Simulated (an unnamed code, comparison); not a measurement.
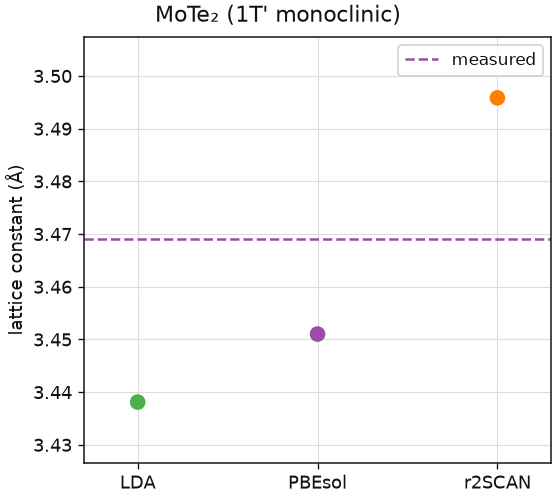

Computed with the unnamed code: density functional and related methods for the ideal system with static nuclei, beside a published experiment.

- measurement temperature: 300 K

Figure. Lattice constant b (P2_1/m, standard setting) by several levels of theory beside the measured value for MoTe₂ (1T' monoclinic), space group P2_1/m (No. 11).

The measurement: single-crystal X-ray diffraction; crystal grown by chemical vapour transport, quenched.

Settings: LDA: 420 eV, k mesh 6×10×4, own relaxed cell; PBEsol: 420 eV, k mesh 6×10×4, own relaxed cell; r2SCAN: 500 eV, k mesh 6×10×4, own relaxed cell.

The measured value is 3.469 Å. Nearest: PBEsol. From nearest to farthest: PBEsol 3.451 (−0.5 %); r2SCAN 3.496 (+0.8 %); LDA 3.438 (−0.9 %) (values in Å). The measurement lies within the span of the levels.

Note: about the measurement: room-temperature cell of quenched high-temperature phase; semimetal with high carrier density; about the measurement and the calculation: same unique-axis cell edge, along the Mo zigzag chains; measured at 300 K, computed with static nuclei.

Notes kept with the whole set of runs made for this paper; some concern runs or levels that aren't shown here:
- Cells, moduli and phonons were computed without spin-orbit coupling.
- Plain PBE (with or without D3, U or spin-orbit coupling) is not among the levels shown.

Wall times with 12 atoms in the input, where recorded: LDA single point, 11 s; r2SCAN single point, 12 s; PBEsol single point, 15 s; PBEsol cell relaxation, 5.2 min; LDA cell relaxation, 5.4 min; r2SCAN cell relaxation (2 runs), 1.8 to 9.5 min each. They ran on 8 threads of AMD EPYC 7R43 (Zen 3) or Intel Xeon at 2.5 GHz (Skylake/Cascade Lake). This isn't a like-for-like benchmark. The hosts were shared, and the unnamed code was a development build.
